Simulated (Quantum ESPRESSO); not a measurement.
## Single-point calculation of Ta₂C (part 2 of 2)

Continued. System: Ta₂C (3 atoms in the cell). Method: Kohn-Sham DFT of a periodic cell, PBEsol, GBRV 1.5 PBEsol, no spin polarisation (Quantum ESPRESSO 7.5); cutoff 761.92 eV, 10×10×6 k-mesh, fermi-dirac of 0.05 eV. The structure derives from an entry of the Crystallography Open Database. The volume is scaled by 1.04.

Geometry of the input (Å; fractional positions):
```
3.1468  0.0000  0.0000
-1.5734  2.7252  0.0000
0.0000  0.0000  5.0115
Ta 0.6667  0.3333  0.7480
Ta 0.3333  0.6667  0.2520
C  0.0000  0.0000  0.0000
```

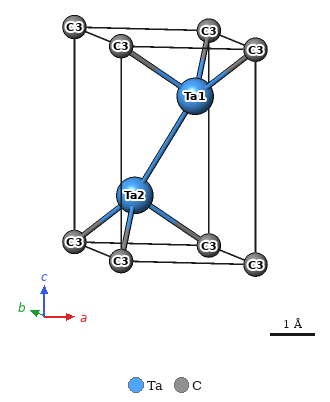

*The structure (ball-and-stick view of the cell of the calculation, seen slightly off an axis; atoms are numbered from 1 in the order of the input). An atom can appear more than once, as a periodic image.*

**Log, continued**
```
   -50.3665 -50.3419 -17.1675 -17.0363 -16.9870 -16.8392 -16.6592 -16.6556
     6.3527  11.0606  13.2157  13.7689  14.2217  15.7309  17.0365  20.0371
    20.4498  21.4143  21.6573  22.1813  23.4667  23.5253

          k = 0.0000 0.4619 0.1047 (  2050 PWs)   bands (ev):

   -50.3648 -50.3435 -17.2092 -17.0619 -16.9179 -16.8261 -16.6692 -16.6593
     6.2856  11.3196  13.1786  13.8978  14.4574  15.4665  16.8464  19.4425
    19.8430  21.1147  21.9582  22.2415  22.8833  24.7031

          k = 0.0000 0.4619 0.2093 (  2049 PWs)   bands (ev):

   -50.3603 -50.3481 -17.2375 -17.1298 -16.8062 -16.7924 -16.7037 -16.6713
     6.2509  11.3668  13.1296  14.0679  14.8304  15.4862  16.7994  18.9636
    19.1454  21.0517  21.6230  22.0220  22.8417  25.7471

          k = 0.0000 0.4619-0.3140 (  2062 PWs)   bands (ev):

   -50.3542 -50.3542 -17.2195 -17.1877 -16.7566 -16.7399 -16.7265 -16.7095
     6.2817  11.1436  13.0918  14.0949  15.1801  15.6442  16.7884  19.0253
    19.0991  21.0688  21.1662  21.6847  23.2377  25.3890

          k = 0.0000-0.5774 0.0000 (  2048 PWs)   bands (ev):

   -50.3606 -50.3421 -17.2160 -17.0767 -16.9411 -16.8537 -16.6945 -16.6634
     6.4895  10.9552  13.3340  13.6935  14.0256  15.7832  17.2364  20.7003
    20.8265  21.9315  22.3219  22.4488  22.6624  23.0089

          k = 0.0000-0.5774 0.1047 (  2048 PWs)   bands (ev):

   -50.3593 -50.3433 -17.2401 -17.1130 -16.8904 -16.8413 -16.6823 -16.6763
     6.4631  10.9635  13.2500  13.7810  14.2633  15.8922  17.1137  20.2682
    20.3054  21.5720  22.2869  22.2911  22.8566  23.8218

          k = 0.0000-0.5774 0.2093 (  2062 PWs)   bands (ev):

   -50.3560 -50.3467 -17.2646 -17.1854 -16.8074 -16.7944 -16.7111 -16.6766
     6.4129  10.9673  13.1387  13.9744  14.7983  16.1215  16.8126  19.4210
    19.4634  21.5647  22.1810  22.2318  22.5285  25.1262

          k = 0.0000-0.5774-0.3140 (  2060 PWs)   bands (ev):

   -50.3514 -50.3513 -17.2577 -17.2336 -16.7683 -16.7507 -16.7231 -16.7042
     6.3890  10.9625  13.1042  14.0826  15.1234  16.3586  16.5135  19.0467
    19.0473  21.6130  22.1138  22.2231  22.3546  24.8642

          k = 0.1000 0.1732 0.0000 (  2059 PWs)   bands (ev):

   -50.3975 -50.3489 -17.2072 -16.8160 -16.7777 -16.6923 -16.6174 -16.5425
     5.2643  11.6611  12.5026  14.0731  15.1379  16.4547  17.5038  18.0939
    18.4372  18.9409  20.6470  21.0364  22.2828  24.5735

          k = 0.1000 0.1732 0.1047 (  2041 PWs)   bands (ev):

   -50.3943 -50.3522 -17.1738 -16.8014 -16.7824 -16.7062 -16.6257 -16.5672
     5.3299  11.4244  12.7086  14.0001  15.1889  16.3917  17.5351  17.7547
    18.6063  19.2082  20.7813  21.0457  22.5917  23.7369

          k = 0.1000 0.1732 0.2093 (  2029 PWs)   bands (ev):

   -50.3854 -50.3611 -17.0836 -16.8355 -16.7608 -16.7105 -16.6481 -16.6255
     5.4681  11.0575  13.0156  13.9029  15.3557  16.2082  16.8608  17.9417
    18.9499  19.8961  20.8086  21.0631  22.6284  23.3968

          k = 0.1000 0.1732-0.3140 (  2038 PWs)   bands (ev):

   -50.3733 -50.3732 -16.9889 -16.9206 -16.7090 -16.7075 -16.6748 -16.6669
     5.5410  10.8936  13.1512  13.8720  15.5227  16.1067  16.4674  17.9028
    19.7030  20.0621  20.6709  20.7793  22.6860  23.2072

          k = 0.1000 0.2887 0.0000 (  2050 PWs)   bands (ev):

   -50.3848 -50.3449 -17.1286 -16.9518 -16.8907 -16.7615 -16.6491 -16.5807
     5.7687  11.7683  12.4656  13.8927  15.0261  15.7016  16.9361  18.5530
    19.0703  20.0460  21.0132  21.9503  23.2927  24.2322

          k = 0.1000 0.2887 0.1047 (  2046 PWs)   bands (ev):

   -50.3822 -50.3476 -17.1318 -16.9204 -16.8914 -16.7646 -16.6628 -16.5929
     5.7760  12.0573  12.2952  13.8302  15.1059  15.7378  17.0035  17.8831
    19.1861  20.0261  21.1006  21.7225  23.1912  24.0995

          k = 0.1000 0.2887 0.2093 (  2051 PWs)   bands (ev):

   -50.3749 -50.3549 -17.1120 -16.9573 -16.8184 -16.7562 -16.6908 -16.6320
     5.8305  11.9470  12.4548  13.6963  15.2437  15.8679  16.9357  17.6235
    19.2484  20.1787  20.7760  21.6632  22.6276  24.7553

          k = 0.1000 0.2887-0.3140 (  2050 PWs)   bands (ev):

   -50.3649 -50.3649 -17.0714 -17.0148 -16.7523 -16.7496 -16.6931 -16.6870
     5.8795  11.6492  12.6632  13.6761  15.4142  15.9655  16.3754  18.2391
    19.5636  19.8425  20.8380  21.2172  23.0111  24.0037

          k = 0.1000 0.4041 0.0000 (  2052 PWs)   bands (ev):

   -50.3708 -50.3422 -17.1053 -17.0277 -16.9859 -16.8321 -16.6775 -16.6366
     6.2339  11.3252  13.1191  13.6701  14.5958  15.5943  16.7183  19.4004
    19.9672  21.2831  21.3467  22.1935  23.5820  23.8032

          k = 0.1000 0.4041 0.1047 (  2054 PWs)   bands (ev):

   -50.3689 -50.3441 -17.1603 -17.0189 -16.9320 -16.8232 -16.6972 -16.6327
     6.1876  11.6360  13.0507  13.6091  14.7771  15.5332  16.6569  18.5470
    20.0301  20.9331  21.4988  22.0774  23.1075  24.6671

          k = 0.1000 0.4041 0.2093 (  2062 PWs)   bands (ev):

   -50.3637 -50.3494 -17.1881 -17.0764 -16.8424 -16.7803 -16.7307 -16.6449
     6.1769  11.7786  12.9726  13.4737  15.0512  15.7928  16.9347  17.6845
    19.9505  20.4728  21.2603  22.1577  22.8252  25.4912

          k = 0.1000 0.4041-0.3140 (  2062 PWs)   bands (ev):

   -50.3565 -50.3565 -17.1695 -17.1309 -16.7929 -16.7863 -16.6931 -16.6895
     6.2126  11.5148  12.9943  13.5359  15.3203  15.8900  16.7292  18.1529
    19.6594  20.2687  21.2831  21.8291  23.2936  24.8955

          k = 0.1000 0.5196 0.0000 (  2055 PWs)   bands (ev):

   -50.3606 -50.3421 -17.1909 -17.0546 -16.9415 -16.8737 -16.6961 -16.6922
     6.4859  11.1552  13.3642  13.4972  14.3309  15.7162  16.9179  20.1467
    20.5931  21.7769  22.1236  22.4214  22.9032  23.2472

          k = 0.1000 0.5196 0.1047 (  2052 PWs)   bands (ev):

   -50.3593 -50.3433 -17.2185 -17.0864 -16.9100 -16.8402 -16.7227 -16.6692
     6.4448  11.2697  13.2888  13.5636  14.5446  15.6924  16.8606  19.2566
    20.7761  21.4560  22.0375  22.2945  22.8440  23.9360

          k = 0.1000 0.5196 0.2093 (  2054 PWs)   bands (ev):

   -50.3560 -50.3467 -17.2440 -17.1554 -16.8652 -16.7637 -16.7562 -16.6585
     6.4115  11.2771  13.2111  13.5369  15.0649  15.9633  16.9322  18.1954
    20.5187  20.9776  21.7760  22.5009  22.6876  24.9161

          k = 0.1000 0.5196-0.3140 (  2060 PWs)   bands (ev):

   -50.3514 -50.3513 -17.2323 -17.2078 -16.8189 -16.8096 -16.6899 -16.6827
     6.4186  11.1602  13.1807  13.5329  15.4170  16.1857  16.9717  17.8566
    20.3010  20.7054  21.7285  22.4534  22.8870  24.9273

          k = 0.2000 0.3464 0.0000 (  2055 PWs)   bands (ev):

   -50.3724 -50.3424 -17.0630 -17.0129 -17.0053 -16.8098 -16.7159 -16.6289
     6.1871  11.5611  13.0819  13.5121  15.0018  15.3146  16.5129  19.2133
    19.6078  21.0763  21.3626  22.4972  23.3655  24.0143

          k = 0.2000 0.3464 0.1047 (  2054 PWs)   bands (ev):

   -50.3704 -50.3444 -17.1068 -17.0388 -16.9145 -16.8279 -16.7248 -16.6224
     6.1890  11.6600  12.9791  13.3767  15.2358  15.4442  16.5465  18.6364
    19.9122  20.6077  21.5483  22.4128  23.2953  23.9805

          k = 0.2000 0.3464 0.2093 (  2051 PWs)   bands (ev):

   -50.3649 -50.3499 -17.1373 -17.0678 -16.8411 -16.8222 -16.7340 -16.6318
     6.1932  11.9194  12.6320  13.3068  15.5443  15.7428  16.6914  17.9558
    19.6621  20.3274  21.6139  22.2906  22.9477  24.5479

          k = 0.2000 0.3464-0.3140 (  2056 PWs)   bands (ev):

   -50.3574 -50.3574 -17.1369 -17.0937 -16.8249 -16.8177 -16.6808 -16.6797
     6.1955  12.1962  12.3261  13.2871  15.5567  16.3003  16.3669  17.9782
    19.0908  20.3648  21.7375  22.0115  23.3109  24.2151

          k = 0.2000 0.4619 0.0000 (  2062 PWs)   bands (ev):

   -50.3606 -50.3421 -17.1332 -17.0321 -16.9432 -16.8879 -16.7660 -16.6920
     6.4805  11.5598  13.1550  13.4881  14.8663  15.5370  16.2928  19.6572
    20.3339  21.1096  21.8213  22.4858  23.0025  24.0490

          k = 0.2000 0.4619 0.1047 (  2057 PWs)   bands (ev):

   -50.3594 -50.3433 -17.1554 -17.0667 -16.9280 -16.8529 -16.7821 -16.6674
     6.4627  11.6808  13.0122  13.4362  15.0588  15.6616  16.2979  19.0470
    20.4721  20.8683  21.9621  22.4971  22.9067  24.1453

          k = 0.2000 0.4619 0.2093 (  2057 PWs)   bands (ev):

   -50.3560 -50.3467 -17.1838 -17.1152 -16.9248 -16.8424 -16.7363 -16.6462
     6.4559  11.7821  12.6968  13.3570  15.5130  16.0044  16.5885  18.1019
    19.8895  21.0144  22.0085  22.3969  22.9616  24.7244

          k = 0.2000 0.4619-0.3140 (  2054 PWs)   bands (ev):

   -50.3514 -50.3513 -17.1806 -17.1538 -16.8944 -16.8814 -16.6695 -16.6670
     6.4673  11.6896  12.6422  13.3260  15.7890  16.2423  16.6954  17.9069
    19.3434  21.0705  21.8081  22.6298  23.3681  24.5073

          k = 0.2000 0.5774 0.0000 (  2059 PWs)   bands (ev):

   -50.3548 -50.3433 -17.1680 -17.0240 -16.9391 -16.8888 -16.7823 -16.7352
     6.5774  11.6055  13.0147  13.5854  14.8094  15.6745  16.3715  19.9748
    20.3710  21.3090  21.6377  22.0835  22.9412  24.5246

          k = 0.2000 0.5774 0.1047 (  2058 PWs)   bands (ev):

   -50.3540 -50.3441 -17.1786 -17.0633 -16.9715 -16.8211 -16.8039 -16.6965
     6.5774  11.5632  12.9374  13.5408  15.0075  15.8237  16.4415  19.5042
    20.5436  21.0434  21.5133  22.1365  23.3442  24.3664

          k = 0.2000 0.5774 0.2093 (  2070 PWs)   bands (ev):

   -50.3519 -50.3462 -17.1962 -17.1343 -16.9619 -16.8594 -16.7209 -16.6572
     6.5773  11.4962  12.7834  13.4313  15.5283  16.1350  16.6391  18.4895
    20.4241  20.9159  21.4886  22.3746  23.6339  24.3391

          k = 0.2000 0.5774-0.3140 (  2058 PWs)   bands (ev):

   -50.3490 -50.3490 -17.1930 -17.1775 -16.9232 -16.9075 -16.6650 -16.6613
     6.5772  11.4696  12.7099  13.3693  15.9675  16.1797  16.8939  17.8273
    20.2133  20.9114  21.4691  22.6864  23.4953  24.5504

          k = 0.3000 0.5196 0.0000 (  2063 PWs)   bands (ev):

   -50.3517 -50.3446 -17.1374 -17.0088 -16.9530 -16.8559 -16.8556 -16.7615
     6.6081  12.0098  12.6519  13.7311  15.1070  15.7383  15.9400  19.6783
    20.5265  20.9921  21.1075  22.0148  22.8839  25.5080

          k = 0.3000 0.5196 0.1047 (  2062 PWs)   bands (ev):

   -50.3512 -50.3451 -17.1286 -17.0610 -16.9949 -16.8796 -16.7871 -16.7182
     6.6188  11.9509  12.5331  13.6606  15.3283  15.8882  16.0399  19.7032
    20.1841  20.6664  21.2922  21.9552  23.3517  25.3198

          k = 0.3000 0.5196 0.2093 (  2050 PWs)   bands (ev):

   -50.3499 -50.3464 -17.1312 -17.1186 -17.0247 -16.9235 -16.7020 -16.6644
     6.6403  11.8645  12.2930  13.5400  15.8268  16.1812  16.2883  19.0750
    19.6000  20.6580  21.7065  22.2156  23.9562  24.9048

          k = 0.3000 0.5196-0.3140 (  2060 PWs)   bands (ev):

   -50.3481 -50.3481 -17.1482 -17.1377 -16.9954 -16.9691 -16.6562 -16.6551
     6.6510  11.8415  12.1653  13.4853  16.1402  16.3361  16.4500  18.5333
    19.4258  20.5842  22.0131  22.6552  24.1092  24.6346

          k = 0.0000 0.1155-0.1047 (  2035 PWs)   bands (ev):

   -50.4014 -50.3553 -17.2077 -16.7287 -16.7014 -16.6644 -16.6016 -16.5597
     5.0353  10.9526  13.3463  13.9873  15.0935  16.9788  17.5641  18.1243
    18.3397  18.9619  20.5140  20.5548  21.4575  24.1082

          k = 0.0000 0.1155-0.2093 (  2032 PWs)   bands (ev):

   -50.3917 -50.3651 -17.0882 -16.7554 -16.7021 -16.6828 -16.6249 -16.6204
     5.2271  10.5488  13.5251  13.8966  15.3582  16.4684  17.0810  17.7668
    19.2386  19.7866  20.7519  20.9594  21.9309  23.1822

          k = 0.0000 0.2309-0.1047 (  2051 PWs)   bands (ev):

   -50.3910 -50.3508 -17.1565 -16.8566 -16.7945 -16.7436 -16.6191 -16.5717
     5.4789  11.4537  12.5347  13.9682  15.1939  16.2072  17.2048  18.6383
    18.8358  19.0983  20.9509  21.2803  22.4865  24.1486

          k = 0.0000 0.2309-0.2093 (  2042 PWs)   bands (ev):

   -50.3825 -50.3593 -17.0806 -16.8858 -16.7869 -16.7206 -16.6425 -16.6316
     5.5943  11.1380  12.8122  13.9392  15.4337  15.8851  16.8235  18.5153
    19.1899  19.8625  20.7167  21.0640  22.7126  23.6901

          k = 0.0000 0.3464-0.1047 (  2052 PWs)   bands (ev):

   -50.3773 -50.3461 -17.1121 -17.0066 -16.9187 -16.7917 -16.6445 -16.6045
     6.0106  11.1834  12.8231  13.8871  14.6992  15.9198  17.0679  19.5352
    19.5486  20.1151  21.1207  21.6309  23.1135  23.8967

          k = 0.0000 0.3464-0.2093 (  2058 PWs)   bands (ev):

   -50.3707 -50.3527 -17.1187 -17.0475 -16.8348 -16.7637 -16.6732 -16.6415
     6.0339  11.1967  12.8400  13.9563  15.0194  15.6895  16.9163  19.4445
    19.6186  20.3406  20.4659  20.9864  23.3046  24.4222

          k = 0.0000 0.4619-0.1047 (  2050 PWs)   bands (ev):

   -50.3649 -50.3435 -17.1865 -17.0852 -16.9262 -16.8284 -16.6668 -16.6506
     6.3848  10.8753  13.1832  13.7917  14.3061  16.0226  17.1707  20.3147
    20.3750  21.1966  21.3261  21.7217  23.3467  23.7365

          k = 0.0000 0.4619-0.2093 (  2049 PWs)   bands (ev):

   -50.3604 -50.3480 -17.2093 -17.1583 -16.8180 -16.7965 -16.6995 -16.6594
     6.3483  10.9133  13.1076  13.9471  14.7542  16.0980  16.9128  19.6911
    19.7174  21.0045  21.1194  21.5646  23.3289  24.8090

          k =-0.1000 0.2887-0.1047 (  2046 PWs)   bands (ev):

   -50.3822 -50.3476 -17.1207 -16.9428 -16.8839 -16.7699 -16.6572 -16.5894
     5.8158  11.5835  12.5594  13.7831  15.0837  15.8619  17.0106  18.4643
    19.2748  20.0174  20.9698  22.0051  22.9650  23.8153

          k =-0.1000 0.2887-0.2093 (  2051 PWs)   bands (ev):

   -50.3749 -50.3549 -17.0957 -16.9792 -16.8176 -16.7632 -16.6831 -16.6279
     5.8721  11.5246  12.6410  13.7076  15.4088  15.7574  16.7678  18.3982
    19.3691  20.1338  20.7525  21.5690  22.9212  23.9268

          k =-0.1000 0.4041-0.1047 (  2054 PWs)   bands (ev):

   -50.3689 -50.3441 -17.1271 -17.0608 -16.9294 -16.8293 -16.6893 -16.6285
     6.2703  11.1525  13.1129  13.6015  14.6939  15.8505  16.8568  19.6062
    20.0676  20.4758  21.4145  22.4448  23.1698  23.7388

          k =-0.1000 0.4041-0.2093 (  2062 PWs)   bands (ev):

   -50.3637 -50.3493 -17.1531 -17.1141 -16.8451 -16.7934 -16.7186 -16.6387
     6.2596  11.2235  13.0390  13.5989  15.0880  15.9302  16.7539  19.2806
    19.4469  20.3497  21.4453  21.8400  23.3395  24.2866

          k =-0.1000 0.5196-0.1047 (  2052 PWs)   bands (ev):

   -50.3594 -50.3433 -17.2081 -17.0974 -16.9116 -16.8456 -16.7164 -16.6679
     6.4925  11.0529  13.2876  13.5119  14.5252  15.9564  16.9440  19.8979
    20.5786  21.0967  21.9998  22.4837  23.3045  23.4714

          k =-0.1000 0.5196-0.2093 (  2054 PWs)   bands (ev):

   -50.3560 -50.3467 -17.2299 -17.1700 -16.8664 -16.7795 -16.7423 -16.6548
     6.4586  11.0524  13.1855  13.5650  15.0333  16.2074  16.8512  18.7580
    20.5046  20.7582  21.8617  22.2467  23.1816  24.3770

          k =-0.2000 0.4619-0.1047 (  2057 PWs)   bands (ev):

   -50.3594 -50.3433 -17.1374 -17.0891 -16.9181 -16.8683 -16.7728 -16.6668
     6.4919  11.4865  13.0614  13.4198  15.1339  15.7004  16.3458  19.6774
    20.1590  20.4838  21.9638  22.8253  23.0267  24.1493

          k =-0.2000 0.4619-0.2093 (  2057 PWs)   bands (ev):

   -50.3560 -50.3467 -17.1583 -17.1434 -16.9216 -16.8461 -16.7348 -16.6444
     6.4855  11.5246  12.8335  13.3686  15.6145  15.9943  16.4280  18.9237
    19.3728  20.8875  21.9987  22.5280  23.4762  24.2646

     the Fermi energy is    17.5863 ev

!    total energy              =    -295.12205462 Ry
     estimated scf accuracy    <          2.7E-10 Ry
     smearing contrib. (-TS)   =      -0.00053872 Ry
     internal energy E=F+TS    =    -295.12151590 Ry

     The total energy is F=E-TS. E is the sum of the following terms:
     one-electron contribution =     -33.11986248 Ry
     hartree contribution      =      31.43128198 Ry
     xc contribution           =     -87.54712427 Ry
     ewald contribution        =    -205.88581113 Ry

     convergence has been achieved in   9 iterations

     Computing stress (Cartesian axis) and pressure

     negative rho (up, down):  2.016E-01 0.000E+00
          total   stress  (Ry/bohr**3)                   (kbar)     P=     -131.31
  -0.00086722  -0.00000000   0.00000000         -127.57       -0.00        0.00
  -0.00000000  -0.00086722  -0.00000000           -0.00     -127.57       -0.00
  -0.00000000   0.00000000  -0.00094336           -0.00        0.00     -138.77

=------------------------------------------------------------------------------=
   JOB DONE.
=------------------------------------------------------------------------------=
```

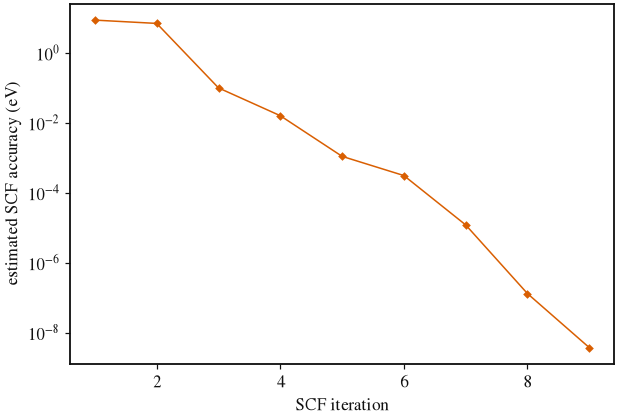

*Convergence of the self-consistent field: estimated SCF accuracy against the iteration.*

The field takes 9 iterations in all.

**Results in brief**

```tsv
quantity	value
outcome	converged
space group (tolerance 0.01 Å)	P-3m1 (164)
electrons treated	30
free energy	−4015.3401 eV
Fermi energy	17.586 eV
gap on the k-point mesh	none (metallic)
pressure	−13.13 GPa
hardware	2 threads of Intel Xeon (Sapphire Rapids), 16 GiB of memory available, shared host
wall time	21 s (CPU time 42 s)
peak memory	0.46 GiB
```

**Notes**

Notes on the run: negative rho. Spin–orbit coupling is left out, which matters for Ta. The cell is under a tension of 13.1 GPa at this level, so it is not at its volume of zero pressure.
